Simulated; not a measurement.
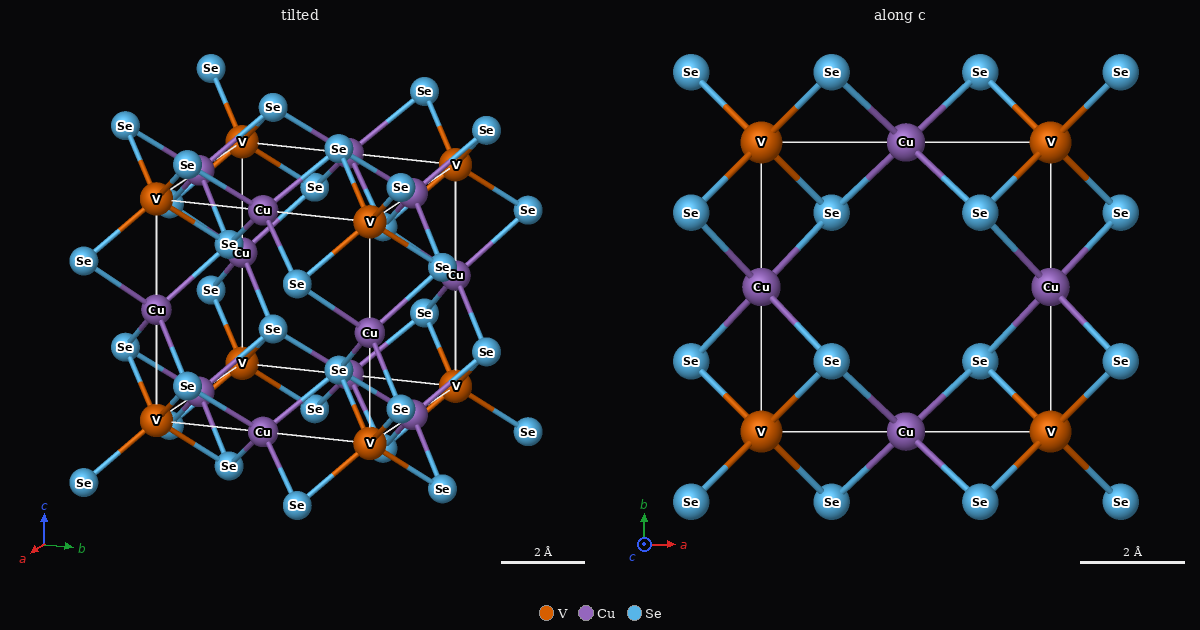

Crystal structure, ball-and-stick style, seen slightly off an axis and along the c axis. Atoms at the boundary of the conventional unit cell (the box) are drawn once for each face, edge or corner they touch. A few atoms beyond the faces are included.

VCu3Se4, space group P-43m (No. 215), a = 5.581 Å, b = 5.581 Å, c = 5.581 Å, α = 90.00°, β = 90.00°, γ = 90.00°. The model was built from a structure listed in the Materials Project. Earlier steps of the study, as a rule a relaxation of our own, may have changed the cell and positions, so they can lie some per cent off the listed ones. The program was used for an electronic-structure calculation on it.

This one geometry was computed with an electronic-structure code (DFT, plane waves, PAW) at five levels of theory: PBE0, PBE with spin-orbit coupling, PBE, HSE06 and r2SCAN. It was relaxed beforehand with r2SCAN.

Which level gives the highest pressure at this volume, and what does that say about its equilibrium volume?

Answer. Highest: PBE with spin-orbit coupling (2.1 GPa) and PBE (2.1 GPa), which points to the largest equilibrium volume. Lowest, with the smallest volume: PBE0 (0.3 GPa), HSE06 (0.5 GPa) and r2SCAN (0.0 GPa). Levels within 0.5 GPa of each other can't be told apart.

How does the band gap change with the level of theory?

Answer. PBE with spin-orbit coupling: a gap of 0.82 eV, indirect; PBE: a gap of 0.84 eV, indirect; r2SCAN: a gap of 0.99 eV, indirect; HSE06: a gap of 1.73 eV, indirect; PBE0: a gap of 2.44 eV, indirect.

Collect the results in a table.

Answer.
| level | cutoff (eV) | k-mesh of the run's cell | gap (eV) | pressure (GPa) |
| --- | --- | --- | --- | --- |
| PBE0 | 420 | 4×4×4 | 2.44 | 0.3 |
| PBE with spin-orbit coupling | 420 | 6×6×6 | 0.82 | 2.1 |
| PBE | 420 | 6×6×6 | 0.84 | 2.1 |
| HSE06 | 420 | 4×4×4 | 1.73 | 0.5 |
| r2SCAN | 500 | 6×6×6 | 0.99 | 0.0 |

Gaps are taken on the k-mesh or band path of each run.

Timing: 5 timed runs behind this (inputs of 8 atoms) needed 23 s to 4 min of wall time each (median 2.1 min), on 4 threads of Arm Neoverse V1. Of these: PBE band structure, 23 s; r2SCAN single point, 25 s; HSE06 single point, 4 min; PBE0 single point, 4 min. Launch command: `dft run input.yaml --threads 4 --pin off --max-ram 5529MiB --backend cpu --events-out ev --progress --plain --runs-dir out`. The times give a sense of scale, and aren't a controlled comparison. The hosts were shared with other jobs. The program was a development build.
